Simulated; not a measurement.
System: P, space group Cmce (No. 64).

The given structure:
```yaml
crystal:
  lattice:
    - [1.64774, -5.46504, 0.00000]
    - [1.64774, 5.46504, 0.00000]
    - [0.00000, 0.00000, 4.54364]
  atoms:
    - { symbol: P, position: [0.90414, 0.09586, 0.58882] }
    - { symbol: P, position: [0.09586, 0.90414, 0.41118] }
    - { symbol: P, position: [0.59586, 0.40414, 0.08882] }
    - { symbol: P, position: [0.40414, 0.59586, 0.91118] }
```

How it was computed, with an electronic-structure code: plane-wave DFT, no spin polarisation; energies at scaled volumes of the given cell, shape and fractions fixed, counted from the fit's minimum, third-order Birch-Murnaghan fit. Level: LDA.

- k mesh: 8×8×6
- occupations: Fermi–Dirac
- smearing width: 0.05 eV
- potentials: built-in PAW
- wave cutoff: 420 eV
- density cutoff: 1680 eV

What does the calculation give for the energy and pressure against volume? The volume takes the values 19.23, 19.64, 20.05, 20.46, 20.87, 21.28, 21.69 Å³/atom.

A third-order Birch–Murnaghan fit gives V0 = 19.90 Å³/atom, B0 = 80 GPa and B′ = 4.4. The energy is 5.94 meV/atom at volume 19.23 Å³/atom and 34.40 meV/atom at 21.69 Å³/atom; the lowest computed point is at volume 20.05 Å³/atom (0.28 meV/atom), in a single well. The pressure falls from 2.94 GPa at volume 19.23 Å³/atom to −5.71 GPa at 21.69 Å³/atom, and changes sign near 19.90 Å³/atom.

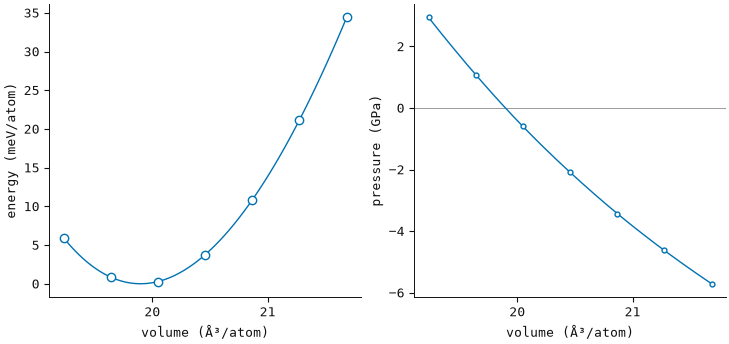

Note: the atomic fractions, and in a volume scan the shape, are frozen while scaling, which makes layered, chain and framework solids too stiff.

Cost: the LDA equation of state behind this (4 atoms in its input) took 26 s on 2 threads of Arm Neoverse V2. The host was shared, and the program was a development build.
